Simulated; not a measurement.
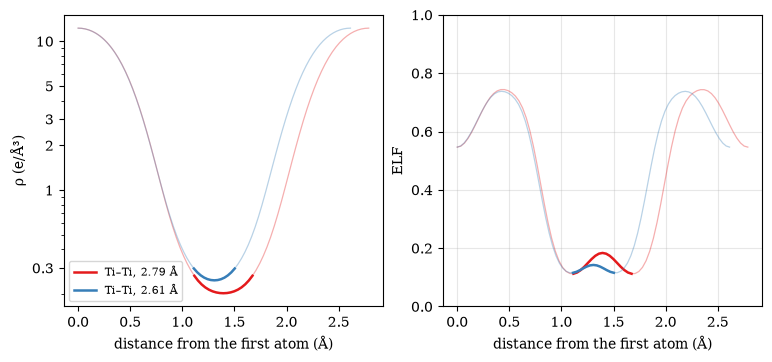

*Ti. Valence charge density (pseudo) and electron localisation function along straight lines between neighbouring atoms. Thin, pale parts lie inside the atomic spheres.*

Space group Cmcm; a point of a scan over the structure, not its minimum; not relaxed (largest force 1.1 eV/Å); computed without spin polarisation; PAW files of the earlier set (soft_1).

Computed with DFT PBEsol, scalar-relativistic, plane waves, PAW.

In a PAW calculation such maps are meaningful between the atoms, not at the nuclei.

> Compare the contacts.

Ti–Ti (2.79 Å): the density is about 0.2 e/Å³ at the midpoint; the ELF is about 0.20 at the midpoint (no shared electron pair shows on this line).
Ti–Ti (2.61 Å): ρ is about 0.25 e/Å³ halfway; the ELF is about 0.15 at the midpoint: no shared electron pair shows on this line.

Time and hardware: the PBEsol single point behind this (2 atoms in its input) needed 21 s of wall time on 2 threads of Arm Neoverse N1, with a peak memory of 0.53 GiB. The host was shared, and the program was a development build.
